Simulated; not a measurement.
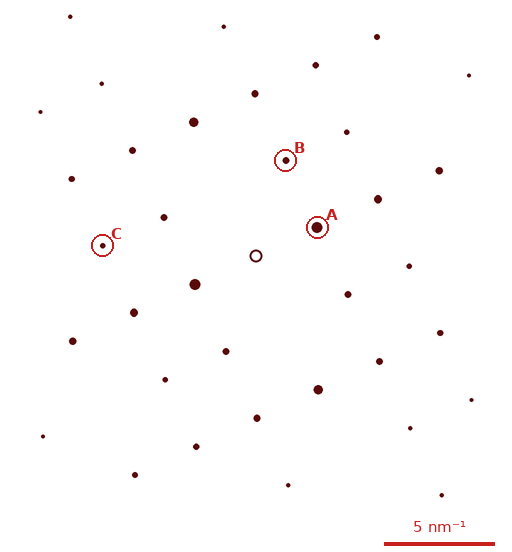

Computed electron diffraction pattern, 200 kV, single scattering only, B = 0.8 Å². The zone axis points towards the electron source and the pattern is seen from the source side.

The sample is TiO₂, space group P4_2/mnm (No. 136), a = 4.59 Å, c = 2.96 Å. Structure: the input geometry of an electronic-structure calculation (not necessarily at equilibrium).

| atom | site | symmetry | x | y | z |
| --- | --- | --- | --- | --- | --- |
| O | 4f | m.2m | 0.3270 | 0.3270 | 0.0000 |
| Ti | 2a | m.mm | 0.0000 | 0.0000 | 0.0000 |

Spot A is indexed -1 1 0 and spot B -1 1 1.

Give hkl for C.

Answer. C = −3A + B = 2 -2 1 (d = 1.423 Å).

Which zone axis is this?

Answer. The cross product of A and B is parallel to [110]; every spot obeys hu + kv + lw = 0.

Cost: the calculation behind this (6 atoms in its input) needed 11 s of wall time on 2 threads of Arm Neoverse V1, with a peak memory of 0.43 GiB. The host was shared, and the program was a development build.
